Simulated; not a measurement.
## Single-point calculation of NbN

System: NbN (Fm-3m, 2 atoms in the cell).
Method: DFT r2SCAN, scalar-relativistic, plane waves, PAW, no spin polarisation.

The structure derives from an entry of the Crystallography Open Database. It belongs to a series of runs on one base structure; here: the database's cell and atoms.

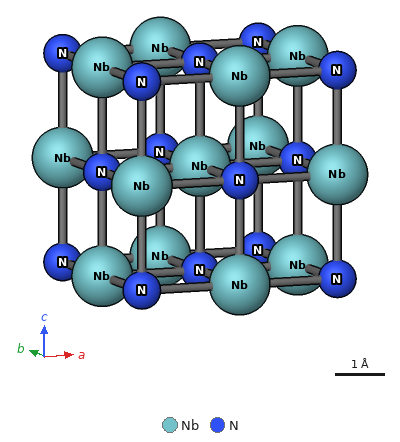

The input geometry (ball-and-stick view of the cell 4 times as large as that of the calculation, set on its symmetry axes, seen slightly off an axis).

## Input file
```yaml
crystal:
  lattice:
    - [0.0, 2.1945, 2.1945]
    - [2.1945, 0.0, 2.1945]
    - [2.1945, 2.1945, 0.0]
  atoms:
    - { symbol: Nb, position: [0.5, 0.5, 0.5] }
    - { symbol: "N", position: [0.0, 0.0, 0.0] }
basis:
  ecutwfc: 500
kpoints:
  mp_grid: { grid: [16, 16, 16] }
hamiltonian:
  xc: r2scan
scf:
  occupations: { method: gaussian, width: 0.1 }
output:
  forces: true
  stress: true
  eigenvalues: true
  populations: true
  write_density: true
  write_potential: true
  elf: true
  volumetric_format: npy
```

Machine: 1 thread of Arm Neoverse V1, 24 GiB of memory available, shared host.

Run as:
```bash
dft run input.yaml --threads 1 --pin off --max-ram 2560MiB --backend cpu --events-out ev --progress --plain --runs-dir out
```

## What the program printed
```
Engine: dft, aarch64-unknown-linux-gnu
Pseudopotentials: kind: paw
Pseudopotential: Nb, paw, valence charge 13, recommended cutoff 500 eV (meta_gga), Nb.paw
Pseudopotential: N, paw, valence charge 5, recommended cutoff 500 eV (meta_gga), N.paw
Functional definition: r2SCAN
  parameter k0 = 0.174
  parameter k1 = 0.065
  parameter a1 = 4.9479
  exchange = r2scan_x(k0 = k0, k1 = k1, a1 = a1)
  correlation = r2scan_c
Crystal: 2 atoms, lattice volume = 21.137 Å³
Basis set: ecut = 500 eV, 537 PW (Γ), exchange–correlation on 96×96×96 points (64 copies of the dense FFT grid, shifted against one another)
Bands: 13, of which v1, the nominal top of the filled ones, is band 9 counted from 1 (8 counted from 0)
Symmetry: 48 space group operations
Space group: Fm-3m (ITA 225), of the structure as read, at distance tolerance 2.8e-5 Å
k-points: 145 of 4096
Non-local potential: Nb, projectors of the file, l = 0: 3, l = 1: 2, l = 2: 2, l = 3: 1
Non-local potential: N, projectors of the file, l = 0: 2, l = 1: 2, l = 2: 1
PAW form: soft (Blöchl's): semilocal exchange-correlation on the pseudo side does not see the compensation charge
PAW frozen core: Nb, regenerated for the run's functional (the file was generated under x = pbe(κ = 0.804, μ = 0.2195149727645171), c = pbe(β = 0.06672455060314922))
PAW frozen core: N, regenerated for the run's functional (the file was generated under x = pbe(κ = 0.804, μ = 0.2195149727645171), c = pbe(β = 0.06672455060314922))
PAW one-centre angular grid: Nb, 590 points (default); XC on 160 Gauss nodes
PAW one-centre angular grid: N, 302 points (default); XC on 160 Gauss nodes
Initial density: superposition of atomic densities (neutral atoms: chi_scale 0, normalization atom), corrected by the library's trained network
Initial wavefunctions: pseudopotential atomic-orbital guess
Functional: x = r2scan, c = r2scan; τ floored in thin density (d = 2e-4 eV/Å³)
SCF iter   1: F=—  HF=-4950.624013 eV  |F-HF|=—  |Δ(HF+E_count)|=         —  Δρ=1.37e-2  dr2=4.19e-2  dr2_τ=1.42e-1  ethr=1.77e-3  ⟨swp⟩=5.2  Hψ=23394  notcnv=0  defer=2
automatic band count: the SCF goes on with 17 bands, as 13 were too few: the levels above may hold too much charge
preconditioner: auto → none  [metal: Δε(μ)=0.004 eV  Ē_g=15.998 eV  σ=0.100 eV  W_gap=0.02  n_scr=8 (ndim 8)  ℏωp=25.5 eV  f_vac=0.000  D(μ)=1.17/eV (n_scr^D=14)  sad-step TF]
SCF iter   2: F=—  HF=-4950.649407 eV  |F-HF|=—  |Δ(HF+E_count)|=   2.54e-2  Δρ=6.89e-3  dr2=6.22e-3  dr2_τ=9.58e-4  ethr=2.33e-4  ⟨swp⟩=2.0  Hψ=5096  notcnv=0  defer=414
SCF iter   3: F=—  HF=-4950.649461 eV  |F-HF|=—  |Δ(HF+E_count)|=   5.39e-5  Δρ=1.60e-3  dr2=1.71e-4  dr2_τ=3.08e-5  ethr=3.45e-5  ⟨swp⟩=2.5  Hψ=2936  notcnv=0  defer=414
SCF iter   4: F=—  HF=-4950.649596 eV  |F-HF|=—  |Δ(HF+E_count)|=   1.35e-4  Δρ=2.65e-4  dr2=9.15e-6  dr2_τ=5.30e-7  ethr=9.52e-7  ⟨swp⟩=2.3  Hψ=2977  notcnv=0  defer=414
SCF iter   5: F=—  HF=-4950.649605 eV  |F-HF|=—  |Δ(HF+E_count)|=   8.71e-6  Δρ=7.00e-5  dr2=1.00e-6  dr2_τ=1.11e-7  ethr=5.08e-8  ⟨swp⟩=2.2  Hψ=3099  notcnv=0  defer=414
SCF iter   6: F=-4950.649604 eV  HF=-4950.649604 eV  |F-HF|=5.35e-8  |Δ(HF+E_count)|=   2.06e-7  Δρ=1.69e-5  dr2=3.30e-8  dr2_τ=4.25e-9  ethr=5.56e-10  ⟨swp⟩=10.3  Hψ=15508  notcnv=0
SCF 1 converged in 6 iterations: F = -4950.649604 eV  dr2 = 3.30e-8
  greatest PAW one-centre occupation: 1.000 electrons in one spin orbital (limit 2), on the Nb atom at site 0 (counted from 0), in its partial waves of l = 0
```

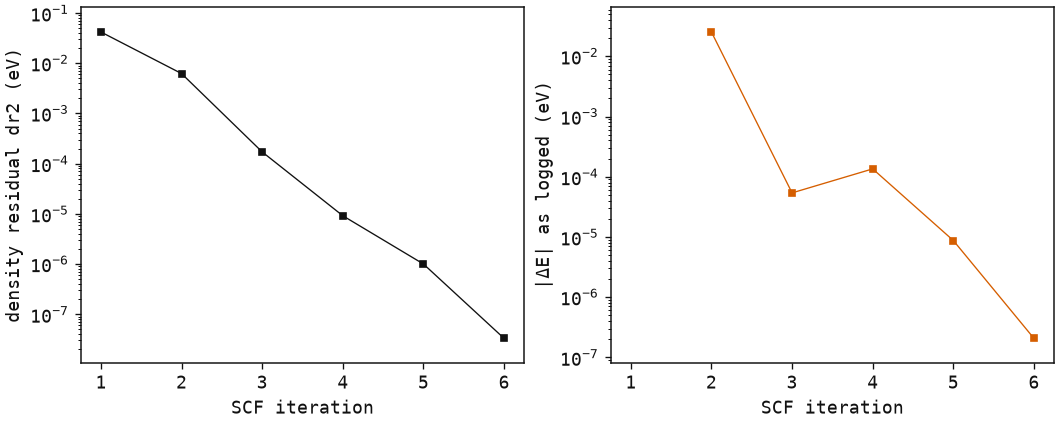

Convergence of the self-consistent field: density residual dr2 and size of the energy change against the SCF iteration. The residual falls at every step.

```
SCF converged after 6 iterations
Free energy (F): -4950.649604 eV
Harris-Foulkes:  -4950.649604 eV  (|F-HF|=5.35e-8)
Internal energy: -4950.643678 eV  (E = F + TS)
E sigma→0 (E₀):  -4950.646641 eV
Entropy (-TS):   -0.005926 eV (-2.963 meV/atom)
Fermi energy:    20.814917 eV
--- Per-component energies (eV) ---
  E_band       = -22.224259
  E_kinetic    = 529.168568
  E_local      = -719.247310  (includes V_loc(G=0)·N_el)
  E_nonlocal   = 163.192435
  E_hartree    = 217.748456
  E_xc         = -231.221853
  E_vxc        = -323.327737  (∫ρ·V_xc dr)
  E_paw        = -3218.573610  (= ΣΔE_a)
  E_vpaw       = -126.923601  (= ΣTr[D̂ρ^β])
  E_aug_tail   = 0.000020  (compensation charges beyond the density's cutoff)
  E_vtau       = 19.418773  (kinetic-family band-sum trace: ∫τ·v_τ [+ j·A + Jᵃ·Aᵃ] dr)
  E_ewald      = -1691.488391
  E_core_change = -0.221995  (= ΣΔE_core)
  E_smearing   = -0.005926  (= −TS)
  E_closure    = -0.000000  (closes the sum)
  Σ components = -4950.649604   (vs F -4950.649604, Δ=0.00e0)
--- Forces (eV/Å), atoms counted from 1 ---
  atom   1  Nb     0.00000000    -0.00000000    -0.00000000
  atom   2  N     -0.00000000     0.00000000    -0.00000000
  max |Σ_I F_I| component: 4.23e-29 eV/Å
--- Stress (GPa, compression-positive) ---
        5.120528      -0.000000       0.000000
       -0.000000       5.120528      -0.000000
        0.000000       0.000000       5.120528
  P = ⅓ Tr σ = 5.1205 GPa (51.205 kbar)
--- Band table (eV; the first three rows and the last of 145) ---
  k-point 0: bands = ["-37.5397", "-12.4641", "-12.4641", "-12.4641", "2.0419", "17.1406", "17.1406", "17.1406", "18.7271", "18.7271", "18.7271", "20.7545", "20.7545", "24.4558", "30.7754", "44.2013", "44.2013"]
  k-point 1: bands = ["-37.5342", "-12.5104", "-12.4676", "-12.4676", "2.1295", "16.6750", "16.7827", "16.7827", "18.8774", "18.8774", "18.9792", "21.1595", "21.1595", "24.6976", "31.0370", "43.3435", "43.7360"]
  k-point 2: bands = ["-37.5186", "-12.6406", "-12.4777", "-12.4777", "2.3805", "15.7270", "16.0568", "16.0568", "19.2174", "19.2174", "19.3884", "22.1252", "22.1252", "25.3322", "31.7503", "41.7373", "42.4635"]
  k-point 144: bands = ["-37.3456", "-13.0974", "-13.0974", "-12.8652", "3.3544", "13.7171", "14.4477", "14.4477", "20.6808", "20.6808", "23.6403", "24.4312", "25.6506", "33.3385", "33.3385", "33.4683", "37.7797"]
--- Löwdin populations: 2 sites ---
  site symbol       q [e]
     0     Nb     12.2571
     1      N      5.6765
  spilling = 0.003688 (of n_electrons = 18.000000)
```

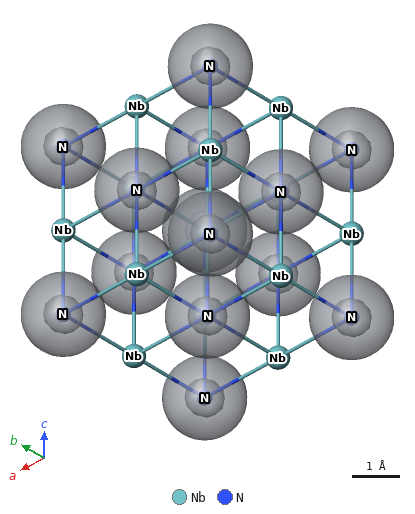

Isosurface of the electron localisation function at 0.65 (grey), seen at an oblique angle. Core shells and regions of very low density are left out. Sticks mark near contacts. The outline is the cell set on symmetry axes. Values along the shortest contacts: Nb–N (2.19 Å): the ELF is about 0.15 at the midpoint; no shared pair; the contact is polar. Core electrons are frozen (PAW), so the fields are smoothed inside the atomic spheres.

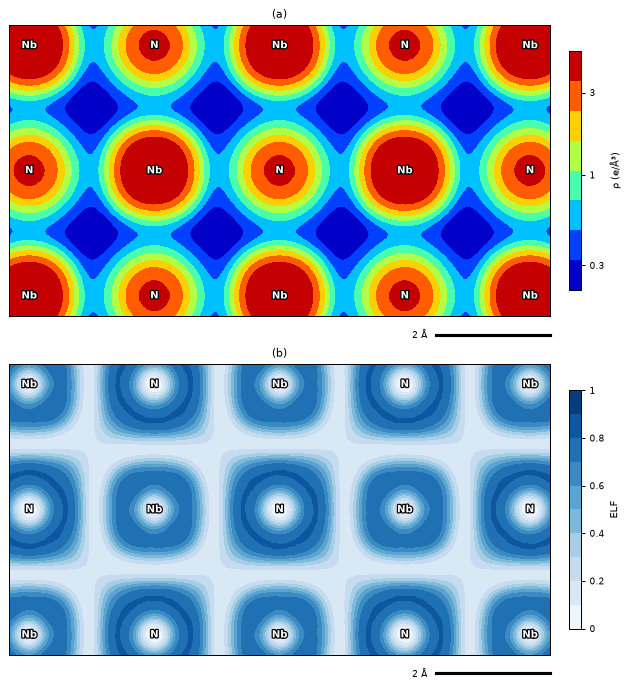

(a) valence charge density (pseudo); (b) electron localisation function on the (010) plane of the conventional cell. Nb–N (2.19 Å): ρ is about 0.54 e/Å³ halfway; the ELF is about 0.15 at the midpoint; a polar contact without a shared pair, in a metal. Away from the nuclei the density in this plane falls to 0.22 e/Å³ at its lowest. The strong features right at Nb lie inside the PAW spheres (semicore, d or f shells) and say nothing about bonding.

## Results in brief

```json
{"quantity": "outcome", "value": "converged"}
{"quantity": "space group (tolerance 0.01 Å)", "value": "Fm-3m (225)"}
{"quantity": "electrons treated", "value": "18"}
{"quantity": "free energy", "value": "−4950.6496 eV"}
{"quantity": "Fermi energy", "value": "20.815 eV"}
{"quantity": "gap on the k-point mesh", "value": "none (metallic)"}
{"quantity": "pressure", "value": "5.12 GPa"}
{"quantity": "largest force (length of the vector)", "value": "under 0.001 eV/Å"}
{"quantity": "wall time", "value": "8.6 s"}
{"quantity": "peak memory", "value": "0.4 GiB"}
```

The cell is under a pressure of 5.1 GPa at this level, so it is not at its equilibrium volume.
